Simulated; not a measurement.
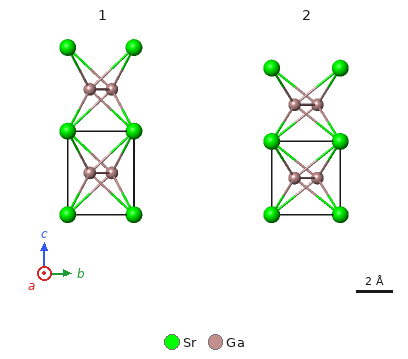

Two geometries of a crystal of SrGa2 (a generated structure, set up in P6/mmm), drawn at one scale. One is the start of a relaxation, the other its converged end. Style: ball-and-stick. Shown: the cell of the calculation, repeated 1 × 1 × 2 with one cell outlined, along the a axis.

All numbers below come from DFT PBEsol, scalar-relativistic, plane waves, PAW. Settings: plane-wave cutoff 420 eV; k-point mesh 12 × 12 × 10; occupations gaussian; smearing width 0.1 eV; no spin polarisation; cell and atoms relaxed; force threshold 0.01 eV/Å; at most 60 steps.

### Which geometry has the lower energy?

Structure 1 is the relaxed one. Case: Ca → Sr on all its sites, cell and atoms relaxed. The atoms keep their places relative to the cell (all moves are under 0.005 Å). The drawn cell changes as follows: a = b 4.445 → 4.296 Å (−3.4 %), c 4.117 → 4.695 Å (+14.0 %); the volume changes by +6.5 %. Among the contacts that change: Ga–Sr 3.290 → 3.415 Å, Ga–Ga 2.567 → 2.480 Å. The space group stays P6/mmm (No. 191). The energy falls by 38.5 meV per atom in 5 accepted moves (7 points after the start). All forces vanish by symmetry, so only the cell relaxes. Pressure: 0.99 GPa at the start and 0.00 GPa at the end. The SCF was repeated twice at an unchanged geometry on a basis and grid sized afresh for the cell, which shifted the energy by 1.4 meV per atom at most.

Time and hardware: the PBEsol cell relaxation behind this (3 atoms in its input) took 83 s of wall time on one thread (processor not recorded). The program was a development build.
